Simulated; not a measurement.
Crystal: YSb, the geometry relaxed with DFT PBE+D3(BJ), scalar-relativistic, plane waves, PAW.

```
Y Sb
1.0
     6.12463    0.00000    0.00000
     0.00000    6.12463    0.00000
     0.00000    0.00000    6.12463
Y Sb
4 4
Cartesian
  3.0623 0.0000 0.0000
  3.0623 3.0623 3.0623
  0.0000 0.0000 3.0623
  0.0000 3.0623 0.0000
  0.0000 0.0000 0.0000
  0.0000 3.0623 3.0623
  3.0623 0.0000 3.0623
  3.0623 3.0623 0.0000
```

> What does its first Brillouin zone look like, and which path through it is standard?

It has a face-centred cubic lattice (cF; extended symbol cF2). The zone is a truncated octahedron in its combinatorial type: 14 faces (6 with 4 edges, 8 with 6 edges), 36 edges, 24 vertices. Path: Γ–X–U | K–Γ–L–W–X.

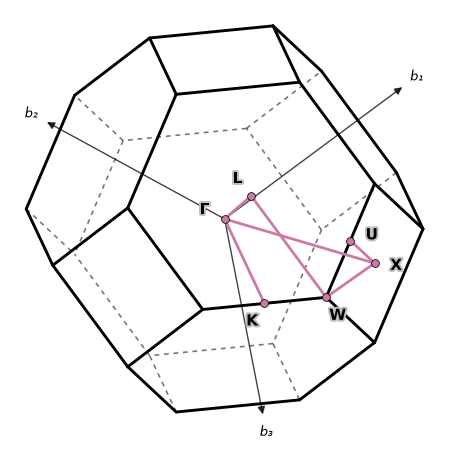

Labels and path follow the convention of Hinuma et al. (2017), as computed by seekpath; the arrows show the directions of the reciprocal primitive vectors b₁, b₂, b₃, in which coordinates are given; lengths include the factor 2π.

```json
{"point": "Γ", "k₁": "0", "k₂": "0", "k₃": "0", "length of k (1/Å)": "0.000"}
{"point": "X", "k₁": "1/2", "k₂": "0", "k₃": "1/2", "length of k (1/Å)": "1.026"}
{"point": "L", "k₁": "1/2", "k₂": "1/2", "k₃": "1/2", "length of k (1/Å)": "0.888"}
{"point": "W", "k₁": "1/2", "k₂": "1/4", "k₃": "3/4", "length of k (1/Å)": "1.147"}
{"point": "K", "k₁": "3/8", "k₂": "3/8", "k₃": "3/4", "length of k (1/Å)": "1.088"}
{"point": "U", "k₁": "5/8", "k₂": "1/4", "k₃": "5/8", "length of k (1/Å)": "1.088"}
```

Timing: the PBE+D3(BJ) cell relaxation behind this (2 atoms in its input) took 33 s of wall time on one thread of Arm Neoverse V2, with a peak memory of 0.44 GiB. Command: `dft run input.yaml --threads 1 --pin off --max-ram 2048MiB --backend cpu --events-out ev --progress --plain --runs-dir out`. The host was shared, and the program was a development build.
